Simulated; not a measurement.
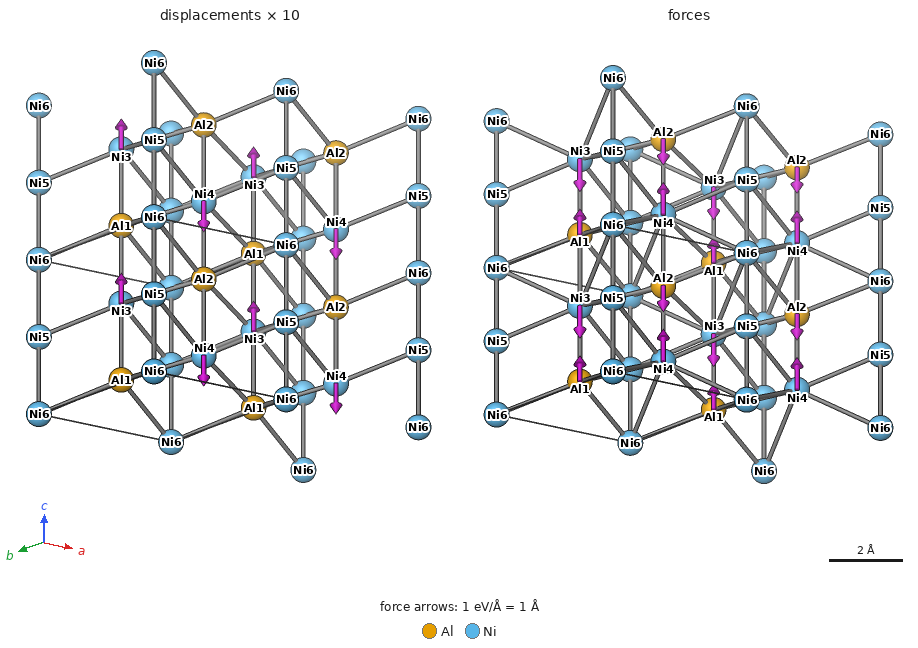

Left: a symmetric starting cell of AlNi2, with purple arrows for the displacements applied to it (without the part that the change of the cell carries along). Right: the displaced structure with the computed forces. Besides, the cell is strained by −4.9 % along c and +1.1 % across it (volume −2.8 %). Style: ball-and-stick. Shown: the cell of the calculation, repeated 2 × 1 × 2 with one cell outlined, from a free direction.

Computed with an electronic-structure code, DFT PBE, scalar-relativistic, plane waves, PAW. Settings: plane-wave cutoff 420 eV; k-point mesh 12 × 12 × 8; occupations gaussian; smearing width 0.1 eV; no spin polarisation.

Q: How do the forces relate to the distortion?

A: Atoms are displaced by up to 0.10 Å (root mean square over those that move 0.07 Å) relative to the cell: Al1 0.01 Å along +c, Ni4 0.10 Å along −c. No relaxation follows. The starting cell wasn't computed here and needn't be at equilibrium, so the pressure needn't be due to the change alone. Some distances before and after: Al–Ni 2.476 → 2.264 to 2.486 Å, Ni–Ni 2.452 → 2.332 Å, Ni–Ni 2.766 → 2.694 Å, Ni–Ni 2.467 → 2.511 Å. The space group stays P-3m1 (No. 164). The pressure is 14.6 GPa (not all of it need come from the change, since the unchanged cell can be under pressure at this level too). The principal stresses (compression positive) are 30.7 GPa along c and 6.5 GPa across it. The largest forces, 1 eV/Å, act on Ni3 and Ni4; on Ni4 it points along +c. The forces mostly point back along the displacements (cosine −0.73).

Cost: the PBE single point behind this (6 atoms in its input) needed 14 s (wall time) on one thread (processor not recorded). The command was `dft run input.yaml --threads 1 --pin off --max-ram 2560MiB --backend cpu --events-out ev --progress --plain --runs-dir out`. The program was a development build.
